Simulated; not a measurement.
# Mg (Magnesium) (Cmcm): notebook

One crystal, Mg (Magnesium), is run at these levels: PBE; tasks: relaxation of the atoms.

Program: an electronic-structure code. These are calculated values, not measurements. Logs are shortened: lines on timing, memory, paths and dates and some standing lists are left out, and cuts for length are marked.

## 1. The cell of the first run

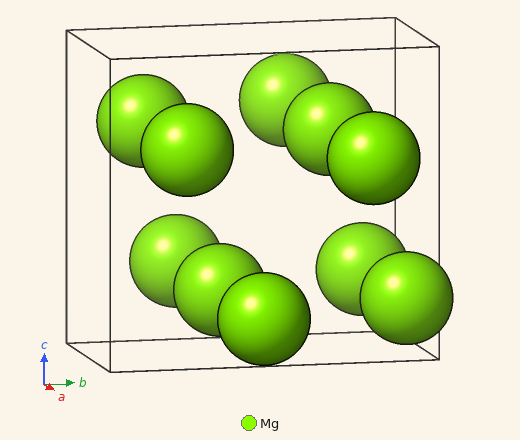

The structure, seen slightly off an axis (magnesium green).

## 2. Relaxation of the atoms, PBE (strain = -0.04)

Input file input.yaml:

```yaml
crystal:
  lattice:
    - [3.080928, 0.0, 0.0]
    - [-1.540464, 2.7793353284, 0.0]
    - [0.0, 0.0, 5.2103]
  atoms:
    - { symbol: Mg, position: [0.6666666667, 0.3333333333, 0.75] }
    - { symbol: Mg, position: [0.3333333333, 0.6666666667, 0.25] }
kpoints:
  mp_grid: { grid: [10, 10, 5] }
scf:
  occupations: { method: fermi_dirac, width: 0.05 }
hamiltonian:
  xc: pbe
  pseudopotentials: { kind: all_electron, lapw: { basis_error: 0.001 } }
output:
  forces: true
  stress: true
relax:
  f_tol: 0.02
  max_steps: 60
```

Potentials or basis: all-electron LAPW, scalar-relativistic.

Started as:

```sh
> dft run input.yaml --threads 1 --pin off --max-ram 3072MiB --backend cpu --events-out ev --progress --plain --runs-dir out
```

Log:

```text
Warning: RAYON_NUM_THREADS=1 ignored (pool sized by the plan → 1); use --threads N
The last accepted step is kept in <dir> (removed where the run ends without a failure and the disk answers)
LAPW: plane waves up to 5.798 Å⁻¹, error target 1.0e-3 eV per atom; small_component_spin mean_spin; Mg in spheres of 1.494 Å, 10 of its electrons in bands, Dirac shells [] (how accurate: hamiltonian.pseudopotentials.lapw.basis_error, Limitations)
Engine: dft, aarch64-unknown-linux-gnu
Pseudopotentials: kind: all_electron
Pseudopotential: Mg, LAPW, valence charge 10, lapw/all_electron/scalar/gaussian/Mg, Koelling and Harmon's equation, gaussian nucleus
Functional definition: PBE
  parameter kappa = 0.804
  parameter beta = 0.06672455060314922
  exchange = pbe_x(kappa = kappa, mu = beta*pi^2/3)
  correlation = pbe_c(beta = beta)
Crystal: 2 atoms, lattice volume = 44.615 Å³
Basis set: ecut = 128.09332568341145 eV, 139 PW (Γ), exchange–correlation at level 2
Bands: 14, of which v1, the nominal top of the filled ones, is band 10 counted from 1 (9 counted from 0)
Symmetry: 8 space group operations
Space group: Cmcm (ITA 63), of the structure as read, at distance tolerance 3.5e-5 Å
k-points: 93 of 500
Non-local potential: Mg, projectors of the file, none
Initial density: superposition of atomic densities (chi_scale 0.1, normalization cell)
Initial wavefunctions: plane waves of lowest kinetic energy (no species holds an atomic orbital)
Functional: x = pbe(κ = 0.804, μ = 0.2195149727645171), c = pbe(β = 0.06672455060314922)
iter 1 solved again at ethr=1.66e-4 eV; its pass at ethr=1.00e-1 eV (dr2=3.33e-2 eV) is discarded
SCF iter   1: F=—  HF=-10902.778597 eV  |F-HF|=—  |Δ(HF+E_count)|=         —  Δρ=9.21e-3  dr2=3.34e-2  ethr=1.66e-4  ⟨swp⟩=3.1  Hψ=9715  notcnv=0
preconditioner: auto → none  [metal: Δε(μ)=0.037 eV  Ē_g=7.053 eV  σ=0.050 eV  W_gap=0.18  n_scr=8 (ndim 8)  ℏωp=11.1 eV  f_vac=0.000  D(μ)=1.02/eV (n_scr^D=2)  sad-step TF]
SCF iter   2: F=—  HF=-10902.768150 eV  |F-HF|=—  |Δ(HF+E_count)|=   1.04e-2  Δρ=6.07e-3  dr2=1.62e-2  ethr=1.66e-4  ⟨swp⟩=2.0  Hψ=3557  notcnv=0
iter 3 solved again at ethr=1.76e-6 eV; its pass at ethr=8.12e-5 eV (dr2=3.52e-4 eV) is discarded
SCF iter   3: F=—  HF=-10902.765046 eV  |F-HF|=—  |Δ(HF+E_count)|=   3.10e-3  Δρ=8.00e-4  dr2=3.52e-4  ethr=1.76e-6  ⟨swp⟩=2.0  Hψ=6188  notcnv=0
SCF iter   4: F=—  HF=-10902.765114 eV  |F-HF|=—  |Δ(HF+E_count)|=   6.72e-5  Δρ=1.04e-4  dr2=6.01e-6  ethr=1.76e-6  ⟨swp⟩=2.0  Hψ=3557  notcnv=0
SCF iter   5: F=-10902.765094 eV  HF=-10902.765094 eV  |F-HF|=2.82e-8  |Δ(HF+E_count)|=   1.98e-5  Δρ=8.46e-6  dr2=2.65e-8  ethr=3.01e-8  ⟨swp⟩=2.6  Hψ=3637  notcnv=0
SCF 1 converged in 5 iterations: F = -10902.765094 eV  dr2 = 2.65e-8
relax step   1: F+E_penalty+E_count = -10902.76509387 eV  Δ(F+E_penalty+E_count) = +0.000e0 eV  max|allowed force component| = 3.250e-2 eV/Å  Δτ_max = 0.0000 Å  (5 SCF iters, dr2 threshold 1.00e-5 eV, accepted)
Initial density: handed on by an earlier stage of this run
Initial wavefunctions: those handed on with the density
iter 1 solved again at ethr=1.01e-7 eV; its pass at ethr=1.00e-1 eV (dr2=2.03e-5 eV) is discarded
SCF iter   1: F=—  HF=-10902.765803 eV  |F-HF|=—  |Δ(HF+E_count)|=         —  Δρ=2.01e-4  dr2=2.19e-5  ethr=1.01e-7  ⟨swp⟩=4.3  Hψ=7335  notcnv=0
preconditioner: auto → none  [metal: Δε(μ)=0.039 eV  Ē_g=7.051 eV  σ=0.050 eV  W_gap=0.19  n_scr=8 (ndim 8)  ℏωp=11.1 eV  f_vac=0.000  D(μ)=1.02/eV (n_scr^D=2)]
SCF iter   2: F=—  HF=-10902.765805 eV  |F-HF|=—  |Δ(HF+E_count)|=   1.59e-6  Δρ=9.27e-5  dr2=4.29e-6  ethr=1.01e-7  ⟨swp⟩=2.0  Hψ=3557  notcnv=0
iter 3 solved again at ethr=4.93e-11 eV; its pass at ethr=2.15e-8 eV (dr2=9.85e-9 eV) is discarded
SCF iter   3: F=-10902.765806 eV  HF=-10902.765806 eV  |F-HF|=1.18e-8  |Δ(HF+E_count)|=   1.24e-6  Δρ=5.66e-6  dr2=9.77e-9  ethr=4.93e-11  ⟨swp⟩=3.0  Hψ=6395  notcnv=0
SCF 2 converged in 3 iterations: F = -10902.765806 eV  dr2 = 9.77e-9
relax step   2: F+E_penalty+E_count = -10902.76580621 eV  Δ(F+E_penalty+E_count) = -7.123e-4 eV  max|allowed force component| = 8.103e-3 eV/Å  Δτ_max = 0.0174 Å  (3 SCF iters, accepted)
SCF converged after 3 iterations
Free energy (F): -10902.765806 eV
Harris-Foulkes:  -10902.765806 eV  (|F-HF|=1.18e-8)
Internal energy: -10902.757493 eV  (E = F + TS)
E sigma→0 (E₀):  -10902.761649 eV
Entropy (-TS):   -0.008313 eV (-4.157 meV/atom)
Fermi energy:    5.677504 eV
--- Per-component energies (eV) ---
  E_band       = -715.023672
  E_kinetic    = 10918.453209
  E_xc         = -895.415709
  E_electrostatic = -20925.794993  (all electrons and nuclei)
  E_smearing   = -0.008313  (= −TS)
  E_closure    = 0.000000  (closes the sum)
  E_atoms      = -10899.778860  (free atoms, spherical and without spin; not in F)
  Σ components = -10902.765806   (vs F -10902.765806, Δ=0.00e0)
  Basis errors (estimates in eV, not in F): energy 2.8e-4 per atom: plane waves 2.7e-4 (1.5e-4 summed), levels above the bands 1.4e-22, relativity 3.4e-9, radial functions 1.0e-5, core shells 5.7e-13; eigenvalues (radial functions only) 2.4e-6; not estimated: angular momenta, meshes, grids; target (lapw.basis_error) 1.0e-3; muffin-tin radii Mg 1.494 Å
--- Forces (eV/Å), atoms counted from 1 ---
  atom   1  Mg     0.00000000    -0.00810284     0.00000000
  atom   2  Mg     0.00000000     0.00810284     0.00000000
  max |Σ_I F_I| component: 0.00e0 eV/Å
--- Stress (GPa, compression-positive) ---
        1.789926       0.000000       0.000000
        0.000000       0.370648       0.000000
        0.000000       0.000000       1.355058
  P = ⅓ Tr σ = 1.1719 GPa (11.719 kbar)
--- Relaxed structure (2 steps of the walk, 2 accepted, 0 SCFs on fresh bases) ---
  F+E_penalty+E_count = -10902.76580621 eV   max|allowed force component| = 8.103e-3 eV/Å
  atoms:
    - { symbol: Mg, position: [0.663534412087229, 0.32706882417445793, 0.7499999999999999] }
    - { symbol: Mg, position: [0.336465587912771, 0.6729311758255421, 0.24999999999999997] }
```

It took 7 s on 1 thread of Arm Neoverse V2, shared host; peak memory 0.24 GiB.

Results:

```yaml
Free_energy: -10902.7658 eV
Energy_gained_by_relaxing: 0.4 meV/atom
Ionic_steps: 2
Pressure_after_relaxing: 1.2 GPa
Largest_force_after_relaxing: 0.008 eV/Å
```

Forces in eV/Å, atoms in the order of the input:
```
Mg   0.000 -0.008  0.000
Mg   0.000  0.008  0.000
```

The path:
```csv
step,energy change (eV),largest force (eV/Å)
1,0.0000,0.0325
2,-0.0007,0.0081
```

Final structure:
```
Mg
1.0
     3.08093    0.00000    0.00000
    -1.54046    2.77934    0.00000
     0.00000    0.00000    5.21030
Mg
2
Cartesian
  1.5405 0.9090 3.9077
  0.0000 1.8703 1.3026
```

## 3. Relaxation of the atoms, PBE (strain = -0.02)

input.yaml, as its differences from that of step 2:

```diff
@@ -2,4 +2,4 @@
   lattice:
-    - [3.080928, 0.0, 0.0]
-    - [-1.540464, 2.7793353284, 0.0]
+    - [3.145114, 0.0, 0.0]
+    - [-1.572557, 2.7793353284, 0.0]
     - [0.0, 0.0, 5.2103]
```

Potentials or basis: all-electron LAPW, scalar-relativistic.

Started as:

```sh
> dft run input.yaml --threads 1 --pin off --max-ram 3072MiB --backend cpu --events-out ev --progress --plain --runs-dir out
```

Run time: 5.9 s. Hardware: 1 thread of Arm Neoverse V2, shared host; peak memory 0.24 GiB.

It converged, with:

| Item | Value |
| --- | --- |
| Free energy | -10902.7708 eV |
| Energy gained by relaxing | 0.0 meV/atom |
| Ionic steps | 2 |
| Pressure after relaxing | 0.3 GPa |
| Largest force after relaxing | 0.015 eV/Å |

Forces in eV/Å, atoms in the order of the input:
```
Mg   0.000 -0.015  0.000
Mg   0.000  0.015  0.000
```

Stress tensor (GPa, compression positive):
```
 0.16  0.00  0.00
 0.00 -0.20  0.00
 0.00  0.00  1.08
```

Final structure:
```xyz
2
Lattice="3.1451 0.0000 0.0000 -1.5726 2.7793 0.0000 0.0000 0.0000 5.2103" Properties=species:S:1:pos:R:3 pbc="T T T"
Mg    1.5726    0.9264    3.9077
Mg    0.0000    1.8529    1.3026
```

## 4. Relaxation of the atoms, PBE (strain = -0.01)

input.yaml, as its differences from that of step 3:

```diff
@@ -2,4 +2,4 @@
   lattice:
-    - [3.145114, 0.0, 0.0]
-    - [-1.572557, 2.7793353284, 0.0]
+    - [3.177207, 0.0, 0.0]
+    - [-1.5886035, 2.7793353284, 0.0]
     - [0.0, 0.0, 5.2103]
```

Started as:

```sh
> dft run input.yaml --threads 1 --pin off --max-ram 3072MiB --backend cpu --events-out ev --progress --plain --runs-dir out
```

Wall time 6.2 s (1 thread of Arm Neoverse V2, shared host); peak memory 0.24 GiB.

Results (log left out):

| Item | Value |
| --- | --- |
| Free energy | -10902.7704 eV |
| Energy gained by relaxing | 0.0 meV/atom |
| Ionic steps | 2 |
| Pressure after relaxing | 0.0 GPa |
| Largest force after relaxing | 0.008 eV/Å |

Forces on the atoms (eV/Å):
```
Mg   0.000 -0.008  0.000
Mg   0.000  0.008  0.000
```

Stress tensor (GPa, compression positive):
```
-0.41  0.00  0.00
 0.00 -0.45  0.00
 0.00  0.00  0.77
```

Final structure:
```
Mg
1.0
     3.17721    0.00000    0.00000
    -1.58860    2.77934    0.00000
     0.00000    0.00000    5.21030
Mg
2
Direct
  0.66667 0.33333 0.75000
  0.33333 0.66667 0.25000
```

## 5. The runs side by side

| cell | pressure (GPa) | largest force (eV/Å) |
| --- | --- | --- |
| atoms relaxed from: strain = -0.04 | 1.2 | 0.01 |
| atoms relaxed from: strain = -0.02 | 0.3 | 0.02 |
| atoms relaxed from: strain = -0.01 | 0.0 | 0.01 |

Alike in all rows: task relaxation of the atoms; level PBE; potentials or basis all-electron LAPW, scalar-relativistic; no spin polarisation; k mesh 10 × 10 × 5; smearing fermi-dirac 0.05 eV; basis error allowed 0.001 eV/atom.

Compare energies only between runs with the same functional and basis.
